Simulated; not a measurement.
## Run report: LiBe8Se8, nudged elastic band (part 2 of 3)

LiBe8Se8 (defect cell, 17 atoms in the cell); DFT PBEsol, scalar-relativistic, plane waves, PAW, no spin polarisation; cutoff 420 eV, 2×2×2 k-mesh, Gaussian smearing of 0.02 eV. The structure derives from a Materials Project entry. It belongs to a series of runs on one base structure; here: climbing-image band for the jump of Li by 3.63 A.

Geometry of the input (Å; fractional positions):
```
-5.1287  5.1287  0.0000
0.0000  5.1287  -5.1287
-5.1287  0.0000  -5.1287
Be -0.0049  0.5058  0.5056
Be -0.0047  -0.0048  0.5057
Be -0.0048  0.5057  -0.0048
Be 0.0004  0.0005  0.0004
Be 0.5004  0.5003  0.5004
Be 0.5056  -0.0048  0.5056
Be 0.5056  0.5058  -0.0050
Be 0.5057  -0.0048  -0.0047
Se 0.1221  0.6352  0.1221
Se 0.1223  0.1224  0.1224
Se 0.1267  0.6250  0.6249
Se 0.1223  0.1223  0.6348
Se 0.6249  0.6250  0.1267
Se 0.6348  0.1223  0.1223
Se 0.6249  0.6249  0.6249
Se 0.6251  0.1265  0.6251
Li 0.2504  0.2510  0.2504
```

What the program printed, continued:
```
NEB image 4
SCF 26 converged in 7 iterations: F = -44329.940994 eV  dr2 = 2.01e-8
NEB image 5
SCF 27 converged in 6 iterations: F = -44330.024884 eV  dr2 = 3.16e-8
NEB iter   5: max|band force component| = 2.117e0 eV/Å  barrier→ = 0.4483 eV  barrier← = 0.4483 eV  Δτ_max = 0.1933 Å  (35 SCF iters)
NEB image 1
SCF 28 converged in 5 iterations: F = -44330.026953 eV  dr2 = 7.49e-8
NEB image 2
SCF 29 converged in 7 iterations: F = -44329.997363 eV  dr2 = 6.30e-9
NEB image 3
SCF 30 converged in 10 iterations: F = -44330.351325 eV  dr2 = 2.02e-8
NEB image 4
SCF 31 converged in 7 iterations: F = -44330.000431 eV  dr2 = 6.30e-9
NEB image 5
SCF 32 converged in 5 iterations: F = -44330.023841 eV  dr2 = 6.82e-8
NEB iter   6: max|band force component| = 8.934e-1 eV/Å  barrier→ = 0.3896 eV  barrier← = 0.3896 eV  Δτ_max = 0.0955 Å  (34 SCF iters)
NEB image 1
SCF 33 converged in 5 iterations: F = -44330.019227 eV  dr2 = 7.07e-8
NEB image 2
SCF 34 converged in 7 iterations: F = -44330.026386 eV  dr2 = 1.64e-8
NEB image 3
SCF 35 converged in 8 iterations: F = -44330.432433 eV  dr2 = 3.36e-8
NEB image 4
SCF 36 converged in 7 iterations: F = -44330.028980 eV  dr2 = 1.65e-8
NEB image 5
SCF 37 converged in 5 iterations: F = -44330.016476 eV  dr2 = 6.79e-8
NEB iter   7: max|band force component| = 5.654e-1 eV/Å  barrier→ = 0.3705 eV  barrier← = 0.3705 eV  Δτ_max = 0.0815 Å  (32 SCF iters)
NEB image 1
SCF 38 converged in 5 iterations: F = -44330.012948 eV  dr2 = 1.92e-8
NEB image 2
SCF 39 converged in 6 iterations: F = -44330.049600 eV  dr2 = 1.15e-8
NEB image 3
SCF 40 converged in 7 iterations: F = -44330.471698 eV  dr2 = 1.37e-8
NEB image 4
SCF 41 converged in 6 iterations: F = -44330.052672 eV  dr2 = 1.24e-8
NEB image 5
SCF 42 converged in 5 iterations: F = -44330.010349 eV  dr2 = 1.90e-8
NEB iter   8: max|band force component| = 4.843e-1 eV/Å  barrier→ = 0.3767 eV  barrier← = 0.3767 eV  CI = image 5  Δτ_max = 0.1990 Å  (29 SCF iters)
NEB image 1
SCF 43 converged in 6 iterations: F = -44330.036797 eV  dr2 = 1.14e-8
NEB image 2
SCF 44 converged in 6 iterations: F = -44329.997936 eV  dr2 = 6.35e-8
NEB image 3
SCF 45 converged in 6 iterations: F = -44330.457800 eV  dr2 = 4.89e-8
NEB image 4
SCF 46 converged in 7 iterations: F = -44330.169442 eV  dr2 = 7.75e-8
NEB image 5
SCF 47 converged in 7 iterations: F = -44329.916672 eV  dr2 = 1.73e-8
NEB iter   9: max|band force component| = 2.047e-1 eV/Å  barrier→ = 0.4703 eV  barrier← = 0.4703 eV  CI = image 5  Δτ_max = 0.1955 Å  (32 SCF iters)
NEB image 1
SCF 48 converged in 6 iterations: F = -44330.067494 eV  dr2 = 1.11e-8
NEB image 2
SCF 49 converged in 6 iterations: F = -44329.947420 eV  dr2 = 7.26e-8
NEB image 3
SCF 50 converged in 7 iterations: F = -44330.412198 eV  dr2 = 2.87e-8
NEB image 4
SCF 51 converged in 8 iterations: F = -44330.302380 eV  dr2 = 9.22e-8
NEB image 5
SCF 52 converged in 9 iterations: F = -44329.895324 eV  dr2 = 3.56e-8
NEB iter  10: max|band force component| = 1.251e-1 eV/Å  barrier→ = 0.4917 eV  barrier← = 0.4917 eV  CI = image 5  Δτ_max = 0.0520 Å  (36 SCF iters)
NEB image 1
SCF 53 converged in 5 iterations: F = -44330.057647 eV  dr2 = 2.80e-8
NEB image 2
SCF 54 converged in 6 iterations: F = -44329.964349 eV  dr2 = 1.06e-8
NEB image 3
SCF 55 converged in 6 iterations: F = -44330.436145 eV  dr2 = 2.76e-8
NEB image 4
SCF 56 converged in 6 iterations: F = -44330.275879 eV  dr2 = 2.43e-8
NEB image 5
SCF 57 converged in 6 iterations: F = -44329.894303 eV  dr2 = 6.26e-8
NEB iter  11: max|band force component| = 8.417e-2 eV/Å  barrier→ = 0.4927 eV  barrier← = 0.4927 eV  CI = image 5  Δτ_max = 0.0215 Å  (29 SCF iters)
NEB image 1
preconditioner: auto → Resta (q_TF=auto, 2.466 Å⁻¹)  ε∞=3.9  [insulator: Δε(μ)=1.076 eV  Ē_g=10.740 eV  σ=0.020 eV  W_gap=0.57  n_scr=64 (ndim 8)  ℏωp=18.2 eV  f_vac=0.000  D(μ)=18.12/eV (n_scr^D=180)  ε∞_Penn≈3.9]
SCF 58 converged in 4 iterations: F = -44330.058420 eV  dr2 = 2.69e-8
NEB image 2
preconditioner: auto → Resta (q_TF=auto, 2.466 Å⁻¹)  ε∞=3.9  [insulator: Δε(μ)=1.000 eV  Ē_g=10.718 eV  σ=0.020 eV  W_gap=0.66  n_scr=64 (ndim 8)  ℏωp=18.2 eV  f_vac=0.000  D(μ)=19.29/eV (n_scr^D=180)  ε∞_Penn≈3.9]
SCF 59 converged in 4 iterations: F = -44329.963124 eV  dr2 = 4.93e-8
NEB image 3
preconditioner: auto → Kerker (q_TF=auto, 2.466 Å⁻¹)  [metal: Δε(μ)=0.019 eV  Ē_g=10.728 eV  σ=0.020 eV  W_gap=0.49  n_scr=64 (ndim 8)  ℏωp=18.2 eV  f_vac=0.000  D(μ)=15.43/eV (n_scr^D=168)]
SCF 60 converged in 7 iterations: F = -44330.433658 eV  dr2 = 1.77e-8
NEB image 4
preconditioner: auto → Resta (q_TF=auto, 2.466 Å⁻¹)  ε∞=3.9  [insulator: Δε(μ)=0.776 eV  Ē_g=10.735 eV  σ=0.020 eV  W_gap=0.65  n_scr=64 (ndim 8)  ℏωp=18.2 eV  f_vac=0.000  D(μ)=19.24/eV (n_scr^D=180)  ε∞_Penn≈3.9]
SCF 61 converged in 5 iterations: F = -44330.282475 eV  dr2 = 2.60e-8
NEB image 5
iter 1 solved again at ethr=1.15e-6 eV; its pass at ethr=3.10e-3 eV (dr2=1.69e-3 eV) is discarded
SCF iter   1: F=—  HF=-44329.897590 eV  |F-HF|=—  |Δ(HF+E_count)|=         —  Δρ=1.03e-3  dr2=1.91e-3  ethr=1.15e-6  ⟨swp⟩=4.0  Hψ=2735  notcnv=0
preconditioner: auto → Resta (q_TF=auto, 2.466 Å⁻¹)  ε∞=3.9  [insulator: Δε(μ)=0.964 eV  Ē_g=10.718 eV  σ=0.020 eV  W_gap=0.56  n_scr=64 (ndim 8)  ℏωp=18.2 eV  f_vac=0.000  D(μ)=18.93/eV (n_scr^D=180)  ε∞_Penn≈3.9]
SCF iter   2: F=—  HF=-44329.897270 eV  |F-HF|=—  |Δ(HF+E_count)|=   3.20e-4  Δρ=5.51e-4  dr2=4.99e-4  ethr=1.15e-6  ⟨swp⟩=1.2  Hψ=731  notcnv=0
SCF iter   3: F=—  HF=-44329.897173 eV  |F-HF|=—  |Δ(HF+E_count)|=   9.74e-5  Δρ=5.04e-5  dr2=6.75e-6  ethr=3.39e-7  ⟨swp⟩=2.0  Hψ=973  notcnv=0
SCF iter   4: F=—  HF=-44329.897094 eV  |F-HF|=—  |Δ(HF+E_count)|=   7.82e-5  Δρ=1.67e-5  dr2=5.99e-7  ethr=4.59e-9  ⟨swp⟩=2.0  Hψ=1304  notcnv=0
SCF iter   5: F=-44329.897094 eV  HF=-44329.897094 eV  |F-HF|=7.00e-9  |Δ(HF+E_count)|=   1.16e-7  Δρ=6.01e-6  dr2=7.47e-8  ethr=6.80e-11  ⟨swp⟩=4.9  Hψ=2711  notcnv=0
SCF 62 converged in 5 iterations: F = -44329.897094 eV  dr2 = 7.47e-8
NEB image 1
NSCF: frozen V_eff on 8 k-points
NEB image 2
NSCF: frozen V_eff on 8 k-points
NEB image 3
NSCF: frozen V_eff on 8 k-points
NEB image 4
NSCF: frozen V_eff on 8 k-points
NEB image 5
NSCF: frozen V_eff on 8 k-points
the band table was solved once a step of the walk had ended and its energy, with any forces and stress, was formed, with the checks that follow a solve (2978 applications of the Hamiltonian). They found nothing against the state; the energy, forces and stress were not computed again (output.eigenvalues in the input reference)
NEB iter  12: max|band force component| = 2.043e-2 eV/Å  barrier→ = 0.4899 eV  barrier← = 0.4899 eV  CI = image 5  Δτ_max = 0.0000 Å  (25 SCF iters)
```

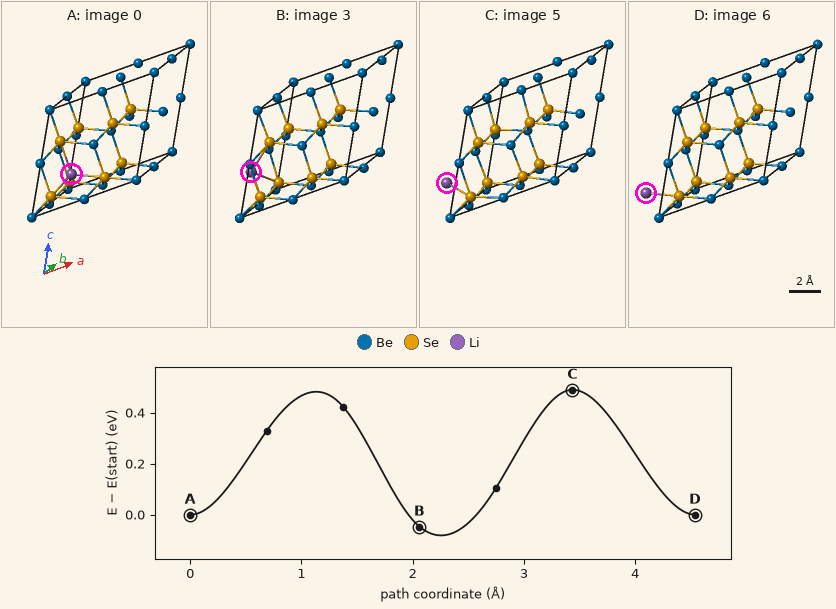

**Figure 1.** Images of the last band (counted from 0; ball-and-stick, reduced simulation cell, seen slightly off an axis), with the moving atom and its periodic copies ringed, above the energy along the path; the line is a cubic interpolation that uses the forces. The highest image is number 5, 0.490 eV above the start and 0.490 eV above the end (the climbing image); start and end have the same energy. The path is 4.54 Å long, and Li17 moves most (3.63 Å). The band converged in 12 iterations.

```
WARN: NEB end point (image 0): the path dips 0.046657 eV below it before the top, so the barrier from the dip is that much higher. The path crosses a lower well, or the end point is a saddle point, which neb.relax_end_points tests for
SCF converged after 5 iterations
Free energy (F): -44329.897094 eV
Harris-Foulkes:  -44329.897094 eV  (|F-HF|=7.00e-9)
Internal energy: -44329.893257 eV  (E = F + TS)
E sigma→0 (E₀):  -44329.895175 eV
Entropy (-TS):   -0.003838 eV (-0.226 meV/atom)
Fermi energy:    10.536312 eV
--- Per-component energies (eV) ---
  E_band       = -3105.710498
  E_kinetic    = 1147.032050
  E_local      = -20097.571623  (includes V_loc(G=0)·N_el)
  E_nonlocal   = -4743.884332
  E_hartree    = 9916.616458
  E_xc         = -999.538653
  E_vxc        = -972.599396  (∫ρ·V_xc dr)
  E_paw        = -15416.142408  (= ΣΔE_a)
  E_vpaw       = 1728.085825  (= ΣTr[D̂ρ^β])
  E_aug_tail   = -0.004544  (compensation charges beyond the density's cutoff)
  E_ewald      = -14144.544059
  E_core_change = 8.143854  (= ΣΔE_core)
  E_smearing   = -0.003838  (= −TS)
  E_closure    = 0.000000  (closes the sum)
  Σ components = -44329.897094   (vs F -44329.897094, Δ=0.00e0)
--- Forces (eV/Å), atoms counted from 1 ---
  atom   1  Be     0.01145752    -0.01151763     0.01292093
  atom   2  Be    -0.00572602     0.00864459     0.00431103
  atom   3  Be    -0.00855933     0.00600157     0.00449953
  atom   4  Be    -0.00019194     0.00022933     0.00287236
  atom   5  Be     0.00204774    -0.00210139    -0.02022143
  atom   6  Be     0.00234577    -0.00425678    -0.00085844
  atom   7  Be     0.00432952    -0.00260929    -0.00055883
  atom   8  Be    -0.00416486     0.00405710    -0.00314836
  atom   9  Se     0.00065536     0.00096408    -0.00149437
  atom  10  Se    -0.00075969     0.00075307    -0.00318335
  atom  11  Se    -0.00570477     0.00551600     0.00309569
  atom  12  Se    -0.00104363    -0.00066468    -0.00147824
  atom  13  Se    -0.00158425     0.00039218     0.00152968
  atom  14  Se     0.00684693    -0.00675327     0.00562685
  atom  15  Se     0.00123228    -0.00126115     0.00317556
  atom  16  Se    -0.00025928     0.00159934     0.00174393
  atom  17  Li    -0.00092039     0.00100587    -0.00892082
  max |Σ_I F_I| component: 8.83e-5 eV/Å
--- Band table (eV; the first three rows and the last of 8) ---
  k-point 0: bands = ["-39.6099", "-39.6077", "-39.6034", "-39.6026", "-39.5989", "-39.5935", "-39.5934", "-39.5927", "-39.5905", "-39.5902", "-39.5900", "-39.5899", "-39.5836", "-39.5807", "-39.5805", "-39.5390", "-39.5388", "-39.5374", "-39.5297", "-39.5294", "-39.4373", "-39.4302", "-39.4300", "-39.4233", "-39.4232", "-39.4097", "-39.4091", "-39.4091", "-39.4064", "-39.4063", "-39.4057", "-39.4034", "-39.4031", "-39.4031", "-39.3998", "-39.3995", "-39.3995", "-39.3943", "-39.3942", "-39.3936", "-37.1609", "-6.6904", "-5.3709", "-5.3538", "-5.3487", "-5.3101", "-4.8737", "-4.8386", "-4.8362", "1.3167", "1.3833", "1.3865", "1.3972", "1.9580", "2.0431", "2.0444", "4.2627", "4.2639", "4.4755", "4.5013", "4.5027", "4.6560", "5.9139", "5.9150", "5.9842", "6.0591", "6.0611", "6.1350", "6.1356", "6.3026", "7.1334", "7.1853", "7.1871", "9.3978", "9.5648", "9.5719", "10.9890", "10.9902", "11.1803", "11.3687", "11.4317", "11.4854", "11.4887", "11.5392", "12.0155", "12.0158", "12.2769", "12.8941", "12.8942", "12.9416", "12.9420"]
  k-point 1: bands = ["-39.6094", "-39.6082", "-39.6032", "-39.6028", "-39.5989", "-39.5935", "-39.5931", "-39.5929", "-39.5904", "-39.5902", "-39.5901", "-39.5899", "-39.5836", "-39.5807", "-39.5805", "-39.5390", "-39.5388", "-39.5374", "-39.5297", "-39.5294", "-39.4373", "-39.4302", "-39.4300", "-39.4233", "-39.4232", "-39.4095", "-39.4092", "-39.4090", "-39.4064", "-39.4061", "-39.4059", "-39.4033", "-39.4032", "-39.4031", "-39.3998", "-39.3996", "-39.3995", "-39.3943", "-39.3941", "-39.3938", "-37.1609", "-6.1714", "-6.0793", "-5.2513", "-5.2172", "-5.1640", "-5.0421", "-5.0237", "-5.0219", "1.9528", "2.1131", "2.1901", "2.2222", "2.2471", "2.2542", "3.5486", "3.7518", "3.9687", "3.9716", "4.1502", "4.2199", "4.2641", "4.3007", "5.0236", "5.0795", "5.0949", "5.2095", "5.2200", "5.2766", "6.4911", "6.4997", "6.5460", "6.5788", "10.5435", "10.7851", "11.0269", "11.0309", "11.2273", "11.2643", "11.5650", "11.6274", "12.7637", "12.9848", "13.0109", "13.1737", "13.8758", "13.8989", "14.0745", "14.2188", "14.2763", "14.4295"]
  k-point 2: bands = ["-39.6093", "-39.6082", "-39.6032", "-39.6028", "-39.5989", "-39.5935", "-39.5932", "-39.5929", "-39.5904", "-39.5902", "-39.5901", "-39.5899", "-39.5836", "-39.5807", "-39.5805", "-39.5390", "-39.5388", "-39.5374", "-39.5297", "-39.5294", "-39.4373", "-39.4302", "-39.4300", "-39.4233", "-39.4232", "-39.4095", "-39.4093", "-39.4090", "-39.4064", "-39.4061", "-39.4059", "-39.4033", "-39.4032", "-39.4031", "-39.3997", "-39.3996", "-39.3995", "-39.3942", "-39.3941", "-39.3938", "-37.1609", "-6.1714", "-6.0792", "-5.2514", "-5.2171", "-5.1640", "-5.0421", "-5.0237", "-5.0220", "1.9529", "2.1131", "2.1902", "2.2221", "2.2471", "2.2542", "3.5486", "3.7519", "3.9687", "3.9717", "4.1502", "4.2199", "4.2641", "4.3007", "5.0237", "5.0795", "5.0949", "5.2095", "5.2200", "5.2766", "6.4911", "6.4997", "6.5459", "6.5788", "10.5435", "10.7851", "11.0270", "11.0308", "11.2273", "11.2642", "11.5651", "11.6274", "12.7638", "12.9848", "13.0109", "13.1737", "13.8758", "13.8989", "14.0746", "14.2188", "14.2763", "14.4295"]
```

The PBEsol path search behind this (17 atoms in its input) needed 2.1 min of wall time on 4 threads of AMD EPYC 9R14 (Zen 4), with a peak memory of 1.7 GiB. Command: `dft run input.yaml --threads 4 --pin off --max-ram 8192MiB --backend cpu --events-out ev --progress --plain --runs-dir out`. The host was shared, so the time is rough. The program was a development build.
